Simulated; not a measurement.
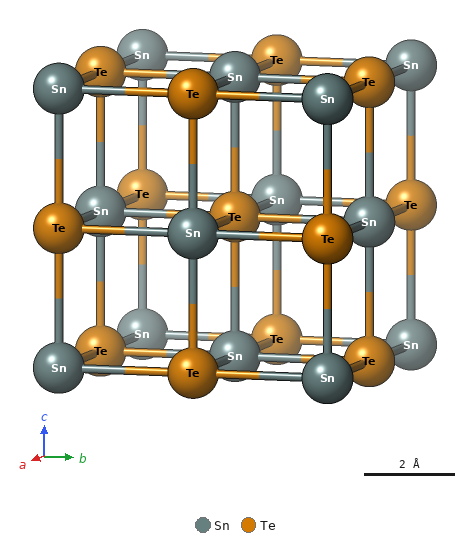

*The starting structure (ball-and-stick view of the cell 4 times as large as that of the calculation, set on its symmetry axes, seen slightly off an axis).*

Near neighbours in the crystal (not all of them lie inside the picture): Sn has 6 Te at 3.15 Å; Te has 6 Sn at 3.15 Å.

Run report: SnTe, geometry relaxation

System: SnTe (Fm-3m, 2 atoms in the cell).
Method: DFT PBE, scalar-relativistic, plane waves, PAW, no spin polarisation.

The structure derives from an entry of the Crystallography Open Database.

**The program's output**
```
Engine: dft, x86_64-unknown-linux-gnu
Pseudopotentials: kind: paw
Pseudopotential: Sn, paw, valence charge 14, recommended cutoff 420 eV (normal), Sn.paw
Pseudopotential: Te, paw, valence charge 16, recommended cutoff 420 eV (normal), Te.paw
Functional definition: PBE
  parameter kappa = 0.804
  parameter beta = 0.06672455060314922
  exchange = pbe_x(kappa = kappa, mu = beta*pi^2/3)
  correlation = pbe_c(beta = beta)
Crystal: 2 atoms, lattice volume = 62.562 Å³
Basis set: ecut = 420 eV, 1243 PW (Γ), exchange–correlation on 60×60×60 points (8 copies of the dense FFT grid, shifted against one another)
Bands: 19, of which v1, the nominal top of the filled ones, is band 15 counted from 1 (14 counted from 0)
Symmetry: 48 space group operations
Space group: Fm-3m (ITA 225), of the structure as read, at distance tolerance 4.0e-5 Å
k-points: 47 of 1000
Non-local potential: Sn, projectors of the file, l = 0: 2, l = 1: 2, l = 2: 2, l = 3: 2
Non-local potential: Te, projectors of the file, l = 0: 2, l = 1: 2, l = 2: 2, l = 3: 2
PAW form: soft (Blöchl's): semilocal exchange-correlation on the pseudo side does not see the compensation charge
PAW one-centre angular grid: Sn, 590 points (default); XC on 64 Gauss nodes
PAW one-centre angular grid: Te, 590 points (default); XC on 64 Gauss nodes
Initial density: superposition of atomic densities (neutral atoms: chi_scale 0, normalization atom), corrected by the library's trained network
Initial wavefunctions: pseudopotential atomic-orbital guess
Functional: x = pbe(κ = 0.804, μ = 0.2195149727645171), c = pbe(β = 0.06672455060314922)
SCF iter   1: F=—  HF=-13004.725538 eV  |F-HF|=—  |Δ(HF+E_count)|=         —  Δρ=6.04e-4  dr2=2.21e-4  ethr=1.77e-3  ⟨swp⟩=6.6  Hψ=4841  notcnv=0
preconditioner: auto → none  [insulator: Δε(μ)=0.094 eV  Ē_g=8.669 eV  σ=0.010 eV  W_gap=1.00  n_scr=14 (ndim 8)  ℏωp=14.8 eV  f_vac=0.009  D(μ)=0.00/eV (n_scr^D=0)  ε∞_Penn≈3.9]
SCF iter   2: F=—  HF=-13004.724029 eV  |F-HF|=—  |Δ(HF+E_count)|=   1.51e-3  Δρ=4.13e-4  dr2=7.90e-5  ethr=7.35e-7  ⟨swp⟩=3.3  Hψ=2470  notcnv=0
SCF iter   3: F=—  HF=-13004.724041 eV  |F-HF|=—  |Δ(HF+E_count)|=   1.20e-5  Δρ=1.62e-4  dr2=1.14e-5  ethr=2.63e-7  ⟨swp⟩=2.1  Hψ=1375  notcnv=0
SCF iter   4: F=—  HF=-13004.724060 eV  |F-HF|=—  |Δ(HF+E_count)|=   1.82e-5  Δρ=4.78e-5  dr2=1.35e-6  ethr=3.79e-8  ⟨swp⟩=2.1  Hψ=1477  notcnv=0
SCF iter   5: F=—  HF=-13004.724060 eV  |F-HF|=—  |Δ(HF+E_count)|=   8.58e-7  Δρ=2.47e-5  dr2=3.47e-7  ethr=4.48e-9  ⟨swp⟩=2.0  Hψ=1128  notcnv=0
SCF iter   6: F=-13004.724060 eV  HF=-13004.724060 eV  |F-HF|=1.37e-8  |Δ(HF+E_count)|=   2.24e-7  Δρ=4.22e-6  dr2=9.57e-9  ethr=3.33e-10  ⟨swp⟩=10.4  Hψ=6951  notcnv=0
SCF 1 converged in 6 iterations: F = -13004.724060 eV  dr2 = 9.57e-9
  greatest PAW one-centre occupation: 0.998 electrons in one spin orbital (limit 2), on the Te atom at site 1 (counted from 0), in its partial waves of l = 2
relax step   1: F+E_penalty+E_count = -13004.72406020 eV  Δ(F+E_penalty+E_count) = +0.000e0 eV  max|allowed force component| = 2.156e-29 eV/Å  Δτ_max = 0.0000 Å  P = +2.283 GPa  Ω = 62.562 Å³  (6 SCF iters, dr2 threshold 1.00e-7 eV, accepted)
Crystal: 2 atoms, lattice volume = 66.820 Å³
Basis set: ecut = 420 eV, 1291 PW (Γ), exchange–correlation on 60×60×60 points (8 copies of the dense FFT grid, shifted against one another)
Initial density: handed on by an earlier stage of this run
Initial wavefunctions: those handed on with the density
iter 1 solved again at ethr=1.76e-5 eV; its pass at ethr=3.10e-3 eV (dr2=5.27e-3 eV) is discarded
SCF iter   1: F=—  HF=-13004.745099 eV  |F-HF|=—  |Δ(HF+E_count)|=         —  Δρ=1.81e-3  dr2=5.10e-3  ethr=1.76e-5  ⟨swp⟩=2.2  Hψ=6111  notcnv=0
preconditioner: auto → none  [insulator: Δε(μ)=0.104 eV  Ē_g=8.375 eV  σ=0.010 eV  W_gap=1.00  n_scr=14 (ndim 8)  ℏωp=14.4 eV  f_vac=0.019  D(μ)=0.00/eV (n_scr^D=0)  ε∞_Penn≈3.9]
SCF iter   2: F=—  HF=-13004.744032 eV  |F-HF|=—  |Δ(HF+E_count)|=   1.07e-3  Δρ=6.47e-4  dr2=5.80e-4  ethr=1.70e-5  ⟨swp⟩=3.0  Hψ=1465  notcnv=0
SCF iter   3: F=—  HF=-13004.743955 eV  |F-HF|=—  |Δ(HF+E_count)|=   7.75e-5  Δρ=3.28e-4  dr2=8.95e-5  ethr=1.93e-6  ⟨swp⟩=2.0  Hψ=1266  notcnv=0
SCF iter   4: F=—  HF=-13004.743988 eV  |F-HF|=—  |Δ(HF+E_count)|=   3.37e-5  Δρ=9.39e-5  dr2=5.54e-6  ethr=2.98e-7  ⟨swp⟩=2.0  Hψ=1333  notcnv=0
SCF iter   5: F=—  HF=-13004.743988 eV  |F-HF|=—  |Δ(HF+E_count)|=   3.36e-7  Δρ=2.76e-5  dr2=3.28e-7  ethr=1.85e-8  ⟨swp⟩=2.0  Hψ=1355  notcnv=0
SCF iter   6: F=-13004.743988 eV  HF=-13004.743988 eV  |F-HF|=8.63e-8  |Δ(HF+E_count)|=   9.01e-8  Δρ=9.96e-6  dr2=6.42e-8  ethr=6.67e-10  ⟨swp⟩=10.7  Hψ=6852  notcnv=0
SCF 2 converged in 6 iterations: F = -13004.743988 eV  dr2 = 6.42e-8
relax step   2: F+E_penalty+E_count = -13004.74398803 eV  Δ(F+E_penalty+E_count) = -1.993e-2 eV  max|allowed force component| = 1.302e-29 eV/Å  Δτ_max = 0.0000 Å  P = -0.561 GPa  Ω = 66.820 Å³  energy of the carried Pulay correction = -7.488e-4 eV  (6 SCF iters, dr2 threshold 2.00e-7 eV, accepted)
Crystal: 2 atoms, lattice volume = 65.935 Å³
iter 1 solved again at ethr=7.70e-7 eV; its pass at ethr=3.10e-3 eV (dr2=2.31e-4 eV) is discarded
SCF iter   1: F=—  HF=-13004.745858 eV  |F-HF|=—  |Δ(HF+E_count)|=         —  Δρ=3.45e-4  dr2=1.87e-4  ethr=7.70e-7  ⟨swp⟩=3.0  Hψ=5758  notcnv=0
preconditioner: auto → none  [insulator: Δε(μ)=0.054 eV  Ē_g=8.418 eV  σ=0.010 eV  W_gap=1.00  n_scr=14 (ndim 8)  ℏωp=14.5 eV  f_vac=0.012  D(μ)=0.00/eV (n_scr^D=0)  ε∞_Penn≈4.0]
SCF iter   2: F=—  HF=-13004.745813 eV  |F-HF|=—  |Δ(HF+E_count)|=   4.49e-5  Δρ=1.27e-4  dr2=2.23e-5  ethr=6.24e-7  ⟨swp⟩=2.0  Hψ=1283  notcnv=0
SCF iter   3: F=—  HF=-13004.745809 eV  |F-HF|=—  |Δ(HF+E_count)|=   3.30e-6  Δρ=6.17e-5  dr2=3.37e-6  ethr=7.43e-8  ⟨swp⟩=2.0  Hψ=1083  notcnv=0
SCF iter   4: F=-13004.745810 eV  HF=-13004.745810 eV  |F-HF|=3.85e-8  |Δ(HF+E_count)|=   1.10e-6  Δρ=1.53e-5  dr2=1.64e-7  ethr=6.67e-10  ⟨swp⟩=7.4  Hψ=5969  notcnv=0
SCF 3 converged in 4 iterations: F = -13004.745810 eV  dr2 = 1.64e-7
relax step   3: F+E_penalty+E_count = -13004.74581041 eV  Δ(F+E_penalty+E_count) = -1.822e-3 eV  max|allowed force component| = 1.597e-29 eV/Å  Δτ_max = 0.0000 Å  P = -0.038 GPa  Ω = 65.935 Å³  energy of the carried Pulay correction = -5.973e-4 eV  (4 SCF iters, dr2 threshold 2.00e-7 eV, accepted)
Basis set: ecut = 420 eV, 1243 PW (Γ), exchange–correlation on 64×64×64 points (8 copies of the dense FFT grid, shifted against one another)
Initial wavefunctions: pseudopotential atomic-orbital guess (no wavefunctions were taken with the density)
iter 1 solved again at ethr=1.76e-7 eV; its pass at ethr=3.10e-3 eV (dr2=5.27e-5 eV) is discarded
SCF iter   1: F=—  HF=-13004.745757 eV  |F-HF|=—  |Δ(HF+E_count)|=         —  Δρ=2.42e-4  dr2=1.19e-6  ethr=1.76e-7  ⟨swp⟩=3.2  Hψ=7296  notcnv=0
preconditioner: auto → none  [insulator: Δε(μ)=0.056 eV  Ē_g=8.421 eV  σ=0.010 eV  W_gap=1.00  n_scr=14 (ndim 8)  ℏωp=14.5 eV  f_vac=0.013  D(μ)=0.00/eV (n_scr^D=0)  ε∞_Penn≈3.9]
SCF iter   2: F=—  HF=-13004.746231 eV  |F-HF|=—  |Δ(HF+E_count)|=   4.73e-4  Δρ=1.21e-4  dr2=2.54e-7  ethr=3.97e-9  ⟨swp⟩=2.5  Hψ=1484  notcnv=0
SCF iter   3: F=—  HF=-13004.746385 eV  |F-HF|=—  |Δ(HF+E_count)|=   1.55e-4  Δρ=1.41e-5  dr2=1.62e-8  ethr=8.46e-10  ⟨swp⟩=2.0  Hψ=1128  notcnv=0
SCF iter   4: F=—  HF=-13004.746387 eV  |F-HF|=—  |Δ(HF+E_count)|=   1.96e-6  Δρ=2.91e-6  dr2=3.14e-9  ethr=5.38e-11  ⟨swp⟩=2.0  Hψ=1595  notcnv=0
SCF iter   5: F=—  HF=-13004.746387 eV  |F-HF|=—  |Δ(HF+E_count)|=   7.00e-8  Δρ=4.49e-7  dr2=7.36e-11  ethr=1.05e-11  ⟨swp⟩=2.1  Hψ=1159  notcnv=0
SCF iter   6: F=-13004.746387 eV  HF=-13004.746387 eV  |F-HF|=3.64e-12  |Δ(HF+E_count)|=   1.04e-9  Δρ=4.00e-8  dr2=1.08e-12  ethr=1.00e-12  ⟨swp⟩=6.9  Hψ=4111  notcnv=0
SCF 4 converged in 6 iterations: F = -13004.746387 eV  dr2 = 1.08e-12
relax step   4: F+E_penalty+E_count = -13004.74638731 eV  Δ(F+E_penalty+E_count) = -5.769e-4 eV  max|allowed force component| = 5.916e-30 eV/Å  Δτ_max = 0.0000 Å  P = -0.042 GPa  Ω = 65.935 Å³  stress off target by 4.16e-2 GPa  SCF on the basis re-selected at this cell (its energy is not comparable with the rows above)  (6 SCF iters)
```

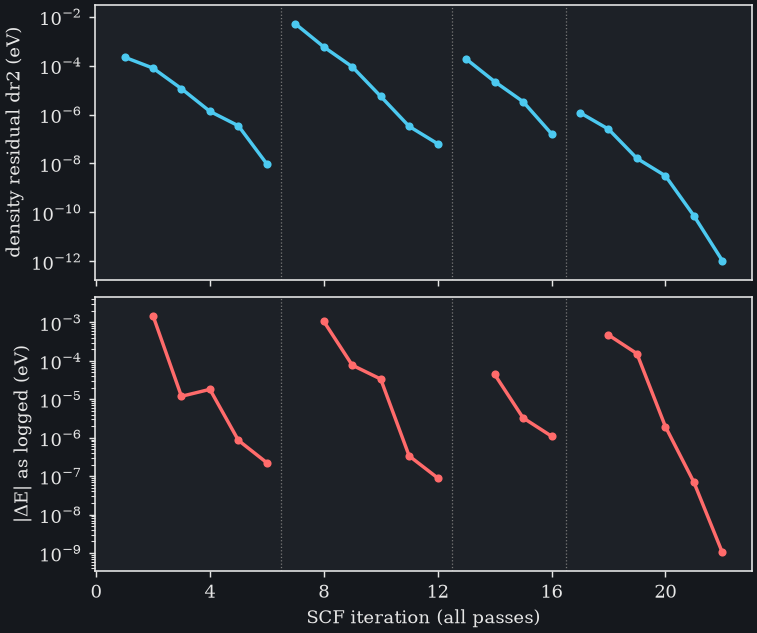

*Convergence of the self-consistent field: density residual dr2 and size of the energy change against the SCF iteration. The dotted lines part the SCF passes of the relaxation: geometry steps, rejected trials and re-solves on a re-selected basis.*

The passes take 6, 6, 4 and 6 iterations.

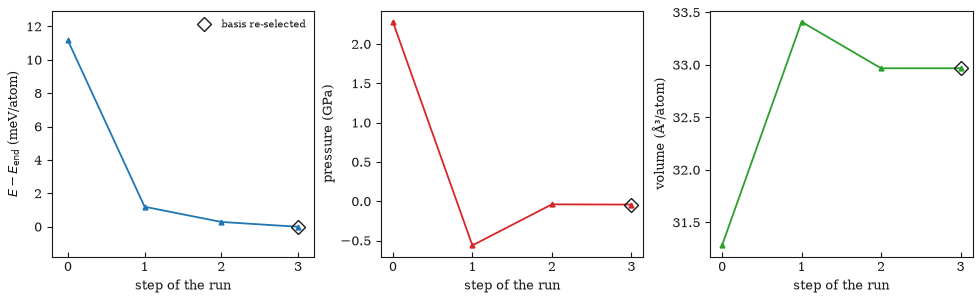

*Progress of the relaxation, step by step (the first geometry is step 0 here and step 1 in the log).*

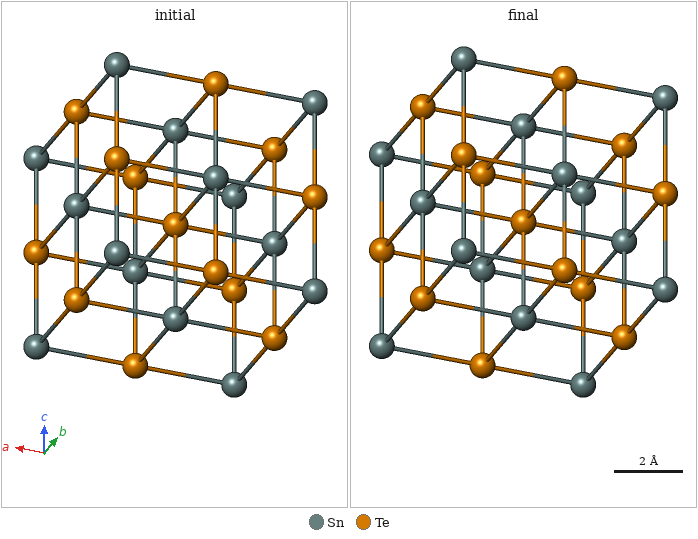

*Before (left) and after (right) the relaxation, at one scale (ball-and-stick view of the cell 4 times as large as that of the calculation, set on its symmetry axes, seen at an oblique angle).*

No atom moves by more than 0.005 Å relative to the cell. The drawn cell changes as follows: a = b = c 6.302 → 6.413 Å (+1.8 %); the volume changes by +5.4 %. Distances before and after: Sn1–Te2 3.151 → 3.206 Å. The space group stays Fm-3m (No. 225). After 2 geometry steps the energy has fallen by 10.9 meV per atom. All forces vanish by symmetry, so only the cell relaxes. Pressure: 2.28 GPa at the start and −0.04 GPa at the end. A last SCF at the same geometry on a re-selected plane-wave basis shifts the energy by −0.3 meV per atom. (Atoms are counted from 1 in the order of the input.)

```
basis re-selected at this cell: Δ(F+E_penalty+E_count) = -5.769e-4 eV, ΔP = -0.003 GPa vs the last step (what re-selecting the basis moved, of the pressure what is left beyond the Pulay correction that the steps carried, after the strain that the cell walked since its last selection, with what the two solves' SCF thresholds leave and, on support functions, any second-order correction that the steps lacked; it is no measure of the basis error at this ecutwfc). The dense FFT grid was sized anew with the basis: this SCF ran on 32×32×32 points, the steps before it on 30×30×30, so part of this shift can come from that change (see relax.cell in the input reference). This SCF's stress stands 4.16e-2 GPa from its target on what of the cell is left free (relax.cell.stress_tol is 5.00e-2 GPa) and its largest allowed force component is 5.92e-30 eV/Å (relax.f_tol is 5.00e-3 eV/Å): within both
SCF converged after 6 iterations
Free energy (F): -13004.746387 eV
Harris-Foulkes:  -13004.746387 eV  (|F-HF|=3.64e-12)
Internal energy: -13004.746387 eV  (E = F + TS)
E sigma→0 (E₀):  -13004.746387 eV
Entropy (-TS):   -0.000000 eV (-0.000 meV/atom)
Fermi energy:    8.927874 eV
--- Per-component energies (eV) ---
  E_band       = -373.342258
  E_kinetic    = 364.881642
  E_local      = -2233.431439  (includes V_loc(G=0)·N_el)
  E_nonlocal   = -343.138556
  E_hartree    = 1384.248254
  E_xc         = -507.203865
  E_vxc        = -200.212863  (∫ρ·V_xc dr)
  E_paw        = -8795.373089  (= ΣΔE_a)
  E_vpaw       = -729.937397  (= ΣTr[D̂ρ^β])
  E_aug_tail   = -0.000185  (compensation charges beyond the density's cutoff)
  E_ewald      = -2874.729149
  E_smearing   = -0.000000  (= −TS)
  E_closure    = 0.000000  (closes the sum)
  Σ components = -13004.746387   (vs F -13004.746387, Δ=0.00e0)
--- Forces (eV/Å), atoms counted from 1 ---
  atom   1  Sn    -0.00000000     0.00000000    -0.00000000
  atom   2  Te     0.00000000     0.00000000    -0.00000000
  max |Σ_I F_I| component: 9.27e-30 eV/Å
--- Stress (GPa, compression-positive) ---
       -0.041643      -0.000000      -0.000000
       -0.000000      -0.041643      -0.000000
       -0.000000      -0.000000      -0.041643
  P = ⅓ Tr σ = -0.0416 GPa (-0.416 kbar)
--- Band table (eV; the first three rows and the last of 47) ---
  k-point 0: bands = ["-28.0116", "-28.0116", "-28.0087", "-28.0087", "-28.0087", "-12.9816", "-12.9816", "-12.9796", "-12.9796", "-12.9796", "-3.5178", "4.0302", "6.9064", "6.9064", "6.9064", "12.1470", "12.1470", "12.1470", "13.7755"]
  k-point 1: bands = ["-28.0116", "-28.0116", "-28.0087", "-28.0086", "-28.0086", "-12.9820", "-12.9820", "-12.9795", "-12.9791", "-12.9791", "-3.4400", "3.6363", "6.9208", "6.9208", "7.1801", "11.7188", "11.7188", "11.7253", "13.7131"]
  k-point 2: bands = ["-28.0116", "-28.0116", "-28.0086", "-28.0085", "-28.0085", "-12.9831", "-12.9831", "-12.9791", "-12.9778", "-12.9778", "-3.2159", "2.7903", "6.9701", "6.9701", "7.6839", "10.9012", "10.9012", "10.9112", "13.8556"]
  k-point 46: bands = ["-28.0118", "-28.0113", "-28.0085", "-28.0081", "-28.0077", "-12.9914", "-12.9815", "-12.9787", "-12.9752", "-12.9711", "-2.0423", "1.7627", "4.1657", "4.6709", "7.6230", "10.2980", "12.8939", "13.9968", "14.2810"]
--- Relaxed structure (3 steps of the walk, 3 accepted, 1 SCFs on fresh bases) ---
  F+E_penalty+E_count = -13004.74638731 eV   max|allowed force component| = 5.916e-30 eV/Å   (the final SCF, on the basis selected at the relaxed cell)
  cell:  # Å, volume = 65.9354 Å³
    - [5.095372032895588e-35, 3.206487060986973, 3.206487060986973]
    - [3.206487060986973, 5.095372032895595e-35, 3.206487060986973]
    - [3.206487060986973, 3.206487060986973, 3.057223219737354e-34]
  atoms:
    - { symbol: Sn, position: [-2.8651940315262317e-36, 6.685452740255381e-36, 1.1779131018555603e-35] }
    - { symbol: Te, position: [0.5, 0.5, 0.5] }
```

**Trajectory as extended XYZ (Å, eV, eV/Å), 4 frames, from step=1 to step=4**
```
2
Lattice="0.0000 3.1509 3.1509 3.1509 0.0000 3.1509 3.1509 3.1509 0.0000" Properties=species:S:1:pos:R:3:forces:R:3 step=1 energy=-13004.72406 pressure_GPa=2.28
Sn    0.0000    0.0000    0.0000    0.0000   0.0000   0.0000
Te    3.1509    3.1509    3.1509    0.0000   0.0000   0.0000
2
Lattice="0.0000 3.2208 3.2208 3.2208 0.0000 3.2208 3.2208 3.2208 0.0000" Properties=species:S:1:pos:R:3:forces:R:3 step=2 energy=-13004.74399 pressure_GPa=-0.56
Sn    0.0000    0.0000    0.0000    0.0000   0.0000   0.0000
Te    3.2208    3.2208    3.2208    0.0000   0.0000   0.0000
2
Lattice="0.0000 3.2065 3.2065 3.2065 0.0000 3.2065 3.2065 3.2065 0.0000" Properties=species:S:1:pos:R:3:forces:R:3 step=3 energy=-13004.74581 pressure_GPa=-0.04
Sn    0.0000    0.0000    0.0000    0.0000   0.0000   0.0000
Te    3.2065    3.2065    3.2065    0.0000   0.0000   0.0000
2
Lattice="0.0000 3.2065 3.2065 3.2065 0.0000 3.2065 3.2065 3.2065 0.0000" Properties=species:S:1:pos:R:3:forces:R:3 step=4 energy=-13004.74639 pressure_GPa=-0.04
Sn    0.0000    0.0000    0.0000    0.0000   0.0000   0.0000
Te    3.2065    3.2065    3.2065    0.0000   0.0000   0.0000
```

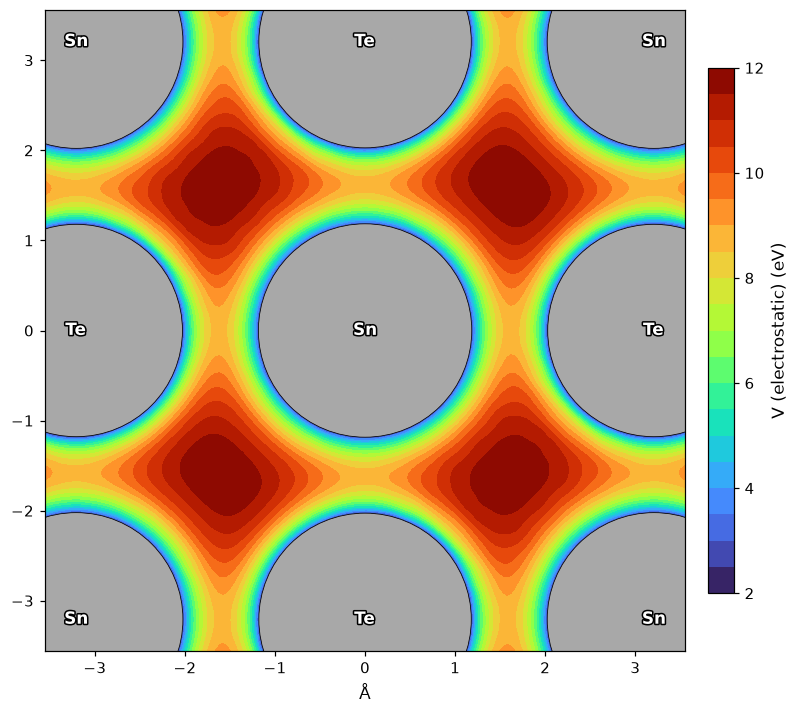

*Electrostatic potential (local pseudopotential plus Hartree) felt by an electron on the (100) plane of the conventional cell. Grey discs, where drawn, cover atomic cores.*

The section cuts through Sn and Te sites. Outside the cores the potential energy rises away from the atoms and is highest about 2.1 Å from the nearest atoms; outside the discs it spans about 9 eV, and its zero is arbitrary. The plotted fields are those of the smooth pseudo-waves, so they aren't physical inside the PAW spheres.

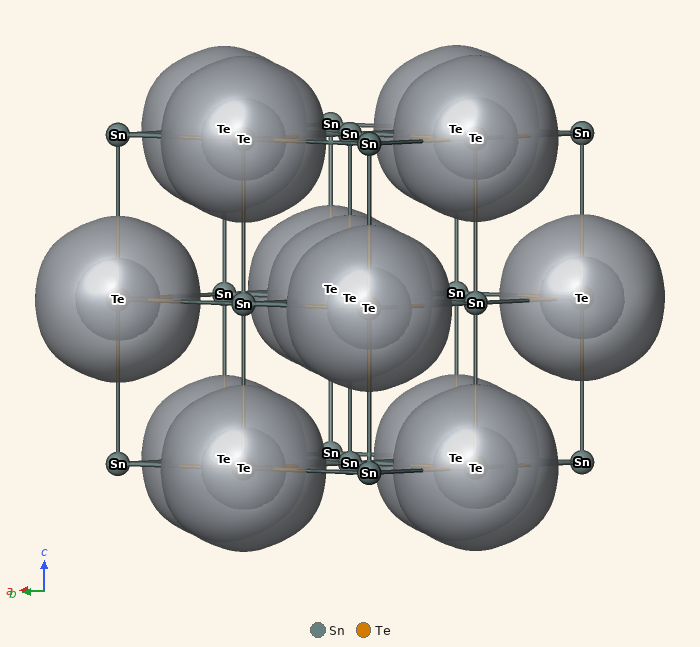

*Isosurface of the electron localisation function at 0.45 (grey), seen at an oblique angle. Core shells and regions of very low density are left out. Sticks mark near contacts. The outline is the cell set on symmetry axes.*

Profiles from the grid: Sn–Te (3.21 Å): the ELF peaks at about 0.65 in the valence shell of Te, 1.3 Å from its nucleus, and drops to about 0.35 between the two atoms.

The run was set up as follows.

**The input**
```yaml
crystal:
  lattice:
    - [0.0, 3.15085, 3.15085]
    - [3.15085, 0.0, 3.15085]
    - [3.15085, 3.15085, 0.0]
  atoms:
    - { symbol: Sn, position: [0.0, 0.0, 0.0] }
    - { symbol: Te, position: [0.5, 0.5, 0.5] }
basis:
  ecutwfc: 420
kpoints:
  mp_grid: { grid: [10, 10, 10] }
hamiltonian:
  xc: pbe
scf:
  occupations: { method: gaussian, width: 0.01 }
output:
  forces: true
  stress: true
  eigenvalues: true
  write_density: true
  write_potential: true
  elf: true
  volumetric_format: npy
relax:
  adjacent_minimum: "off"
  f_tol: 0.005
  max_steps: 80
  cell: { stress_tol: 0.05 }
```

Command:
```bash
dft run input.yaml --threads 1 --pin off --max-ram 2560MiB --backend cpu --events-out ev --progress --plain --runs-dir out
```

**Key numbers**

- outcome: converged
- space group (tolerance 0.01 Å): Fm-3m (225)
- electrons treated: 30
- free energy: −13004.7464 eV
- Fermi energy: 8.928 eV
- gap on the k-point mesh: 0.06 eV
- pressure: −0.04 GPa
- final volume: 65.94 Å³
- largest force (length of the vector) at the end: under 0.001 eV/Å
- final cell: a = 4.535 Å, b = 4.535 Å, c = 4.535 Å, α = 60.00°, β = 60.00°, γ = 60.00°
- hardware: 1 thread of Intel Xeon @ 2.50GHz (Skylake/Cascade Lake), 189 GiB of memory available, shared host
- wall time: 32 s
- peak memory: 0.41 GiB
